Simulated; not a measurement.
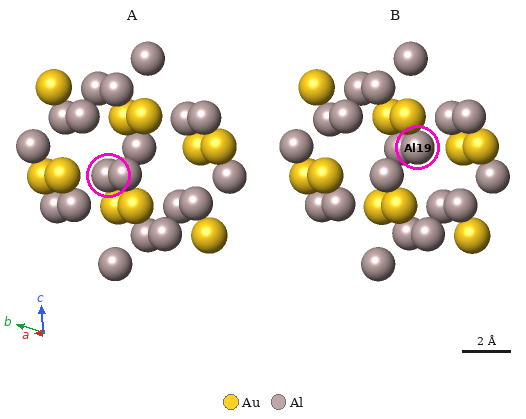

The two relaxed end points of a path for a defect cell of composition Al$_{15}$Au$_{8}$ with an Al vacancy (23 atoms in the cell). Style: spheres-only. Shown: the atoms within 5.0 Å of the middle of the path, from a free direction. The moving atom is ringed, with any periodic copies.

Computed with an electronic-structure code, DFT, PAW plane waves, PBE.

Settings: plane-wave cutoff 420 eV; k-point mesh 2 × 2 × 2; Fermi-Dirac smearing 0.05 eV; 3 movable images; climbing image; force threshold 0.1 eV/Å; iteration limit 40.

Start:
```xyz
23
Lattice="0.0000 6.0089 6.0089 6.0089 0.0000 6.0089 6.0089 6.0089 0.0000" Properties=species:S:1:pos:R:3 pbc="T T T"
Au    6.0083   12.0113    6.0064
Al    1.5078    1.5017    1.5060
Au    3.0159    9.0187    6.0065
Al    4.5122    4.5060    1.6068
Al    7.5166    7.5107    4.5025
Au    9.0249   12.0113    9.0233
Al    4.5122    1.6033    4.5103
Al    7.5166    4.4979    7.5149
Au    6.0333    8.9941    8.9981
Al    7.4156    4.5060    4.5104
Al   10.5292    7.5106    7.5148
Au    6.0084    9.0187    3.0142
Al    1.6090    4.5060    4.5103
Al    4.5040    7.5105    7.5147
Au    9.0004    6.0268    8.9983
Al    4.5123    7.4096    4.5103
Al    7.5167   10.5234    7.5147
Au    9.0003    8.9942    6.0314
Al    4.5122    4.5061    7.4143
Al    7.5168    7.5104   10.5272
Au    6.0330    6.0268    6.0313
Al    7.5168    7.5103    7.5147
Al   10.5211   10.5148   10.5192
```

End:
```xyz
23
Lattice="0.0000 6.0089 6.0089 6.0089 0.0000 6.0089 6.0089 6.0089 0.0000" Properties=species:S:1:pos:R:3 pbc="T T T"
Au    6.0058    6.0015    0.0069
Al    1.5054    1.5007    1.4964
Au    3.0140    3.0085    0.0071
Al    4.5095    4.5061    1.5039
Al    7.5152    7.5103    4.5084
Au    8.9969    6.0265    3.0252
Al    4.5169    1.5010    4.5080
Al    7.4127    4.5052    7.5130
Au    6.0058    3.0092    2.9994
Al    7.5144    4.4971    4.5078
Al   10.5194    7.6135    7.5130
Au    6.0326    8.9928    3.0254
Al    1.5061    4.5131    4.5080
Al    4.5106    7.4052    7.5124
Au    3.0135    6.0026    3.0005
Al    4.5039    7.5094    4.5079
Al    7.6173   10.5139    7.5124
Au    8.9981    8.9933    5.9911
Al    4.5103    4.5059    4.6111
Al    7.5142    7.5098   10.5168
Au    6.0329    6.0265    5.9911
Al    7.5153    7.5104    7.5200
Al   10.5192   10.5136   10.4118
```

Predict the minimum-energy path and its barrier.

Answer. The barrier is about 0.86 eV in both directions, with image 2 at the top; the ends have the same energy. It is a vacancy jump: a nearby atom moves into the empty site and leaves its own site empty. An Al atom travels furthest, 2.80 Å from end to end, along [−1 −1 1], on a straight line. At the highest image its nearest neighbour (Au) is 2.41 Å away, against 2.56 Å at the start, and the surrounding atoms stand up to 0.25 Å off the mean of their end positions. The band converged in 4 iterations. The largest component of the band force went from 2.8 to 0.052 eV/Å. The climbing image converged on the top of the path. Its curvatures weren't checked. The force threshold of 0.1 eV/Å is loose, so the barrier is approximate.

Energies of the converged images:

```csv
image,path (Å),E (eV)
0,0.00,0.000
1,0.79,0.382
2,1.57,0.862
3,2.36,0.383
4,3.15,0.000
```

The geometry at the top of the path:

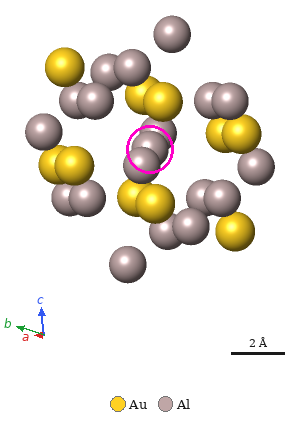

Limits of the set-up: the k-point mesh may be coarse for a cell with partly filled bands; the periodic images lie only 8.5 Å apart, so the values are limited by the cell's size.

The run took 43 s on 4 threads of AMD EPYC 9R45 96-Core Processor (Zen 5) (shared host), peak memory 2.4 GiB.
